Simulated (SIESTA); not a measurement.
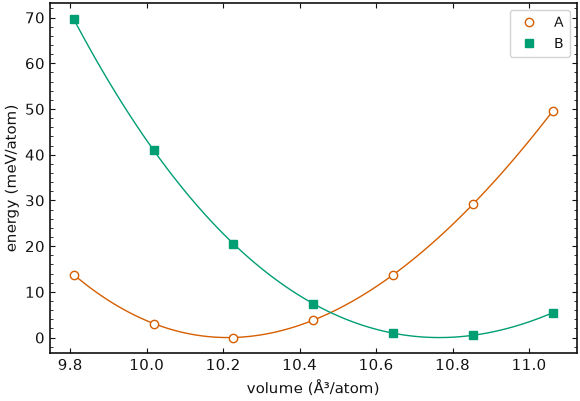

The figure compares two calculations of the energy against volume, each curve from its own zero. The first is for TiO₂, space group P4_2/mnm (No. 136).

The cell holds 6 atoms.

Calculation (SIESTA 5.4.2): DFT in numerical atomic orbitals with pseudopotentials, no spin polarisation; energies at scaled volumes of the given cell, shape and fractions fixed, counted from the fit's minimum, third-order Birch-Murnaghan fit. Level: PBE.

- k mesh: 6×6×9
- occupations: Fermi–Dirac
- smearing width: 0.05 eV
- potentials: PseudoDojo 0.4 standard, converted to PSML, two zetas on semicore shells
- program settings: basis DZP, mesh cutoff 800 Ry

In the second, the level changes from PBE to LDA. The second calculation uses k mesh 4×4×7.

**Which of A and B is the second calculation, and what did the change do?**

A. The equilibrium volume falls from 10.77 to 10.21 Å³/atom (−5.2 %) and the bulk modulus rises from 223 to 258 GPa (+16 %). As usual, the local density approximation binds more tightly than this gradient-corrected functional.

For both, limits of the calculation: mulliken charges of long orbitals; shape and atomic fractions are frozen while scaling, which makes layered, chain and framework solids too stiff.

V0 and the bulk modulus come from third-order Birch–Murnaghan fits.

Wall times with 6 atoms in the input: LDA single point (7 runs), 81 to 95 s each; PBE single point (7 runs), 92 s to 1.8 min each; LDA equation of state, 10 min; PBE equation of state, 12 min. They ran on one thread of Arm Neoverse V2 or Intel Xeon Platinum 8488C (Sapphire Rapids). Each time covers all that its run computed. The hosts were shared with other jobs.
